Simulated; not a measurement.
Sc₂BC₂ (space group I4/mmm, No. 139): a calculation's input that goes back to an entry of the Crystallography Open Database (an earlier step may have relaxed or displaced it).

```
Sc B C
1.0
     3.32590    0.00000    0.00000
     0.00000    3.32590    0.00000
     0.00000    0.00000   10.67410
Sc B C
4 2 4
Direct
  0.00000 0.00000 0.34759
  0.50000 0.50000 0.15241
  0.50000 0.50000 0.84759
  0.00000 0.00000 0.65241
  0.00000 0.00000 0.00000
  0.50000 0.50000 0.50000
  0.00000 0.00000 0.13816
  0.50000 0.50000 0.36184
  0.50000 0.50000 0.63816
  0.00000 0.00000 0.86184
```

Describe how the polyhedra about Sc are linked (bonds: C–Sc below 2.7 Å).

Sc: ScC5 square pyramid, sharing edges with eight neighbours and corners with four neighbours.

They form layers of corner- and edge-sharing square pyramids parallel to (001). Their corner atoms also have B as close neighbours (those links are not drawn).

Centre to centre across a shared edge: 3.14 to 3.33 Å; across a shared corner: 4.70 Å.

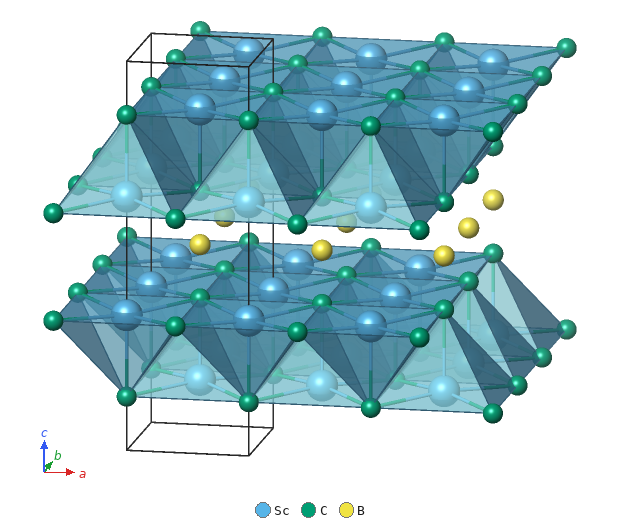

Polyhedra are drawn about Sc (bonds: C–Sc below 2.7 Å); other atoms are plain spheres.

Timing: the run behind this (5 atoms in its input) took 5 min on 2 threads (processor not recorded). The program was a development build.
